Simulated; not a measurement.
# Run report: CaC$_{2}$, band-structure calculation (part 2 of 2)

CaC$_{2}$ (3 atoms in the cell); DFT, HSE06, plane waves, PAW, no spin polarisation; cutoff 420 eV, 6×6×6 k-mesh, fixed occupations. The structure derives from a Materials Project entry. The geometry comes from this level: r2SCAN (a point of a series of strains). It belongs to a series of runs on one base structure; here: uniaxial_y strain +2.8%.

Geometry of the input (Å; fractional positions):
```
-1.8893  2.5040  2.6649
1.8893  -2.5040  2.6649
1.8893  2.5040  -2.6649
Ca 0.0000  0.0000  0.0000
C  0.3751  0.5000  0.8751
C  0.6249  0.5000  0.1249
```

## File bands.tsv
```
# k_distance	band_0	band_1	band_2	band_3	band_4	band_5	band_6	band_7	band_8	band_9	band_10	band_11	band_12
# fermi_ev = 3.210005
# lock_threshold_ev = 1e-6
# [0, 0, 0] at k_distance = 0.000000
# [0.5, 0.5, -0.5] at k_distance = 1.178857
# [0.3756562935, 0.6243437065, -0.3756562935] at k_distance = 1.592374
# [-0.3756562935, 0.3756562935, 0.3756562935] at k_distance = 3.037436
# [0.4587814583, -0.4587814583, 0.4587814583] at k_distance = 4.736235
# [0.5412185417, 0.4587814583, -0.4587814583] at k_distance = 6.313414
# [0, 0.5, 0] at k_distance = 7.337790
# [0.25, 0.25, 0.25] at k_distance = 7.965093
# [0.5, 0, 0] at k_distance = 8.796491
# [0.270833, -0.276042, 0.276042] at k_distance = 9.394957
# levels_relative_to = fermi_ev
# free_energy_ev = -2319.530187
# largest_residual_norms_ev = 1.066e-4 3.049e-4 2.793e-4 3.201e-4 2.510e-4 4.056e-3 1.151e-3 3.358e-3 8.818e-4 3.737e-3 4.644e-3 1.553e-3 1.213e-3
0.000000	-41.496280	-21.021937	-21.020762	-20.930355	-13.562910	-2.581870	-2.432591	-0.357124	0.000000	3.685945	5.211934	7.278938	7.665732
1.178857	-41.484550	-21.105222	-21.103388	-20.963238	-13.234553	-3.851730	-2.095181	-1.063480	-0.631068	5.779250	6.692470	8.456146	9.163212
1.592374	-41.482177	-21.087198	-21.077569	-21.026938	-13.189037	-3.839428	-1.830868	-1.519532	-0.723720	6.930966	7.139516	7.500160	8.011265
3.037436	-41.482177	-21.087198	-21.077569	-21.026938	-13.189037	-3.839428	-1.830868	-1.519532	-0.723720	6.930966	7.139516	7.500160	8.011265
4.736235	-41.484729	-21.103766	-21.103069	-20.962538	-13.234739	-3.904195	-2.075643	-0.984871	-0.638923	5.806569	6.769772	8.287588	9.134152
6.313414	-41.484729	-21.103766	-21.103069	-20.962538	-13.234739	-3.904195	-2.075643	-0.984871	-0.638923	5.806569	6.769772	8.287588	9.134152
7.337790	-41.482136	-21.136805	-21.033133	-21.021228	-13.066117	-3.653559	-2.691710	-1.097140	-0.906479	5.708591	7.903625	8.484913	8.964004
7.965093	-41.481859	-21.077298	-21.074777	-21.043966	-13.100941	-3.643740	-1.805322	-1.734050	-0.748034	5.194141	5.982245	8.016650	9.665812
8.796491	-41.490111	-21.153557	-21.009961	-20.943729	-13.171088	-4.606422	-1.556434	-0.680977	-0.396630	6.250163	6.939661	7.971457	8.620180
9.394957	-41.489328	-21.084451	-21.068378	-20.946912	-13.297133	-4.379135	-1.528012	-0.655266	-0.151120	5.904444	6.601593	8.236480	8.468822
```

## File rho_z.tsv
```
# z_ang	rho[e/angstrom^3]
# format = dft-planar-average/11
# lattice	-1.889342893	2.504045550	2.664947551
# lattice	1.889342893	-2.504045550	2.664947551
# lattice	1.889342893	2.504045550	-2.664947551
# sites	3
# site	20	0.000000000	0.000000000	0.000000000
# site	6	1.889342893	1.878442854	0.000000000
# site	6	-0.000000000	0.625602696	2.664947551
0.000000	8.108775e-1
0.137201	7.931813e-1
0.274403	7.424205e-1
0.411604	6.655713e-1
0.548806	5.733012e-1
0.686007	4.772093e-1
0.823209	3.866622e-1
0.960410	3.072943e-1
1.097611	2.414423e-1
1.234813	1.892437e-1
1.372014	1.494859e-1
1.509216	1.202792e-1
1.646417	9.969275e-2
1.783618	8.613520e-2
1.920820	7.845621e-2
2.058021	7.597078e-2
2.195223	7.845621e-2
2.332424	8.613520e-2
2.469626	9.969275e-2
2.606827	1.202792e-1
2.744028	1.494859e-1
2.881230	1.892437e-1
3.018431	2.414423e-1
3.155633	3.072943e-1
3.292834	3.866622e-1
3.430035	4.772093e-1
3.567237	5.733012e-1
3.704438	6.655713e-1
3.841640	7.424205e-1
3.978841	7.931813e-1
```

## File v_z.tsv
```
# z_ang	v_es[eV]	v_tot[eV]
# format = dft-planar-average/11
# xc	hse06
# density_cutoff_ev	1680
# datasets	Ca=:simpson_from_first_knot:soft:fock:shift=0	C=:simpson_from_first_knot:soft:fock:shift=0
# lattice	-1.889342893	2.504045550	2.664947551
# lattice	1.889342893	-2.504045550	2.664947551
# lattice	1.889342893	2.504045550	-2.664947551
# sites	3
# site	20	0.000000000	0.000000000	0.000000000
# site	6	1.889342893	1.878442854	0.000000000
# site	6	-0.000000000	0.625602696	2.664947551
0.000000	-5.475424e0	-1.542732e1
0.137201	-5.310734e0	-1.519892e1
0.274403	-4.836367e0	-1.456264e1
0.411604	-4.070343e0	-1.353857e1
0.548806	-2.967548e0	-1.206980e1
0.686007	-1.502894e0	-1.018240e1
0.823209	2.165274e-1	-7.989331e0
0.960410	2.021474e0	-5.657357e0
1.097611	3.754017e0	-3.420128e0
1.234813	5.272824e0	-1.432049e0
1.372014	6.457196e0	1.813038e-1
1.509216	7.280976e0	1.279339e0
1.646417	7.839824e0	1.965044e0
1.783618	8.213119e0	2.470126e0
1.920820	8.427117e0	2.832517e0
2.058021	8.497229e0	2.966239e0
2.195223	8.427117e0	2.832517e0
2.332424	8.213119e0	2.470126e0
2.469626	7.839824e0	1.965044e0
2.606827	7.280976e0	1.279339e0
2.744028	6.457196e0	1.813038e-1
2.881230	5.272824e0	-1.432049e0
3.018431	3.754017e0	-3.420128e0
3.155633	2.021474e0	-5.657357e0
3.292834	2.165274e-1	-7.989331e0
3.430035	-1.502894e0	-1.018240e1
3.567237	-2.967548e0	-1.206980e1
3.704438	-4.070343e0	-1.353857e1
3.841640	-4.836367e0	-1.456264e1
3.978841	-5.310734e0	-1.519892e1
```

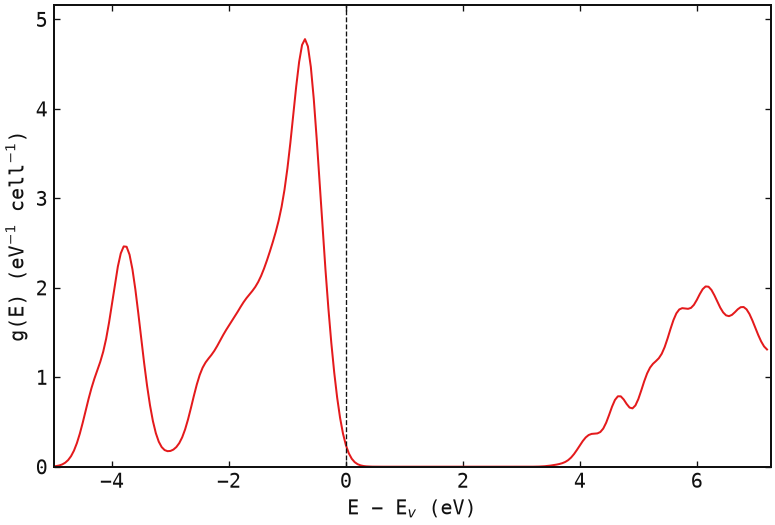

Fig. 1: Density of states (the curve is built from the levels of the k mesh with Gaussians 0.4 eV wide, which also blur the band edges), with energies from the valence-band top. There is a gap of 3.69 eV on the k-point mesh. Small ripples come from the finite k-point mesh.

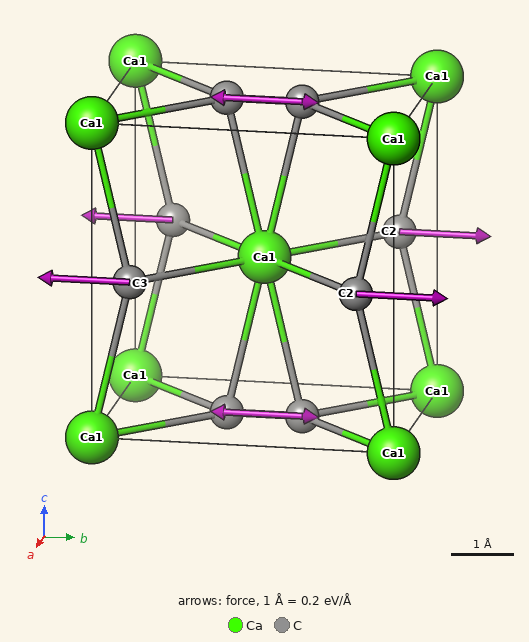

Fig. 2: Forces on the atoms as pink arrows (ball-and-stick view of the cell 2 times as large as that of the calculation, set on its symmetry axes, seen slightly off an axis; atoms are numbered from 1 in the order of the input). The largest act on C2, C3 (0.31 eV/Å). The geometry is not a stationary point of this energy.

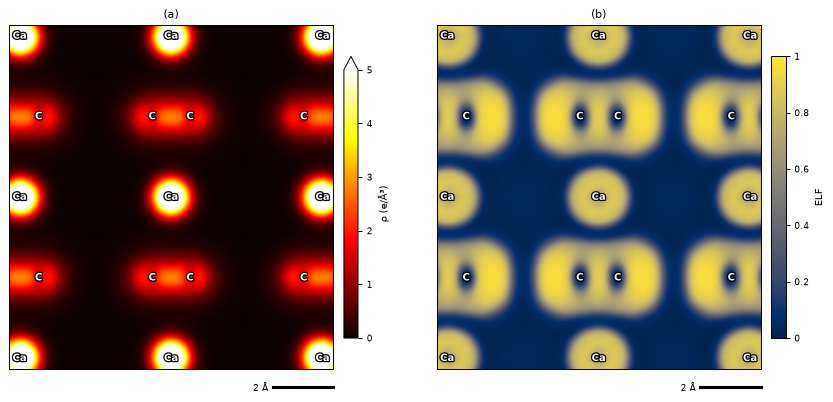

Fig. 3: (a) valence charge density (pseudo); (b) ELF on the (100) plane of the conventional cell. The section cuts through Ca and C sites. C–C (1.25 Å): the density is about 2.8 e/Å³ at the midpoint, a local maximum along the line; the ELF peaks at about 0.90 between the atoms (inside overlapping PAW spheres, so only a guide); a double or triple bond. Ca–C (2.74 Å): ρ at the midpoint is about 0.15 e/Å³; the ELF is about 0.10 at the midpoint (two separate closed shells). Away from the nuclei the density in this plane falls to 0.02 e/Å³ at its lowest. The strong features right at Ca lie inside the PAW spheres (semicore, d or f shells) and say nothing about bonding. The fields are those of the smooth PAW valence density.

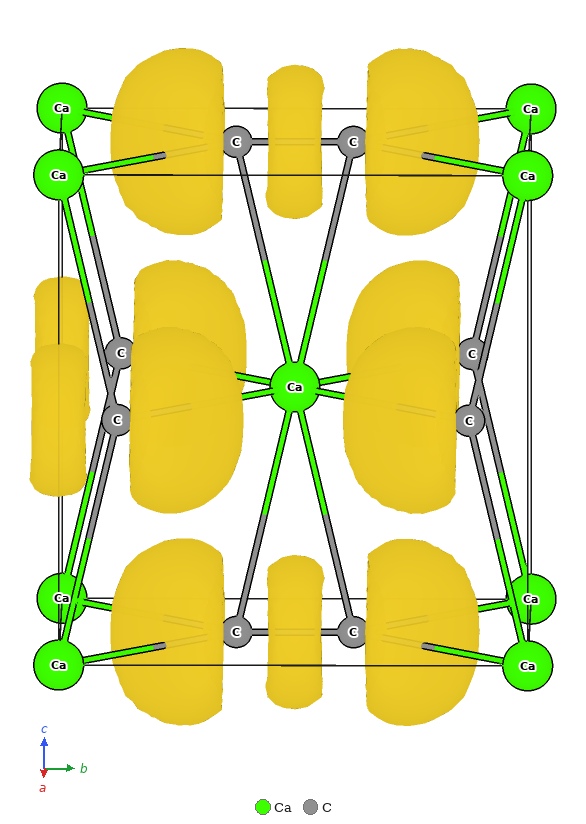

Fig. 4: Isosurface of the electron localisation function at 0.75 (yellow), seen at an oblique angle. Core shells and regions of very low density are left out. Sticks mark near contacts. The outline is the cell set on symmetry axes. Profiles from the grid: C–C (1.25 Å): the ELF peaks at about 0.90 between the atoms (inside overlapping PAW spheres, so only a guide); a multiple bond by its length, whose ELF region spreads away from the axis. Ca–C (2.66 Å): the ELF is about 0.15 at the midpoint, which marks ionic bonding with no shared pair.

The HSE06 single point behind this (3 atoms in its input) needed 44 s (wall time) on 4 threads of Arm Neoverse V1, with a peak memory of 1.4 GiB. The command was `dft run input.yaml --threads 4 --pin off --max-ram 4608MiB --backend cpu --events-out ev --progress --plain --runs-dir out`. The host was shared, so the time is rough. The program was a development build.
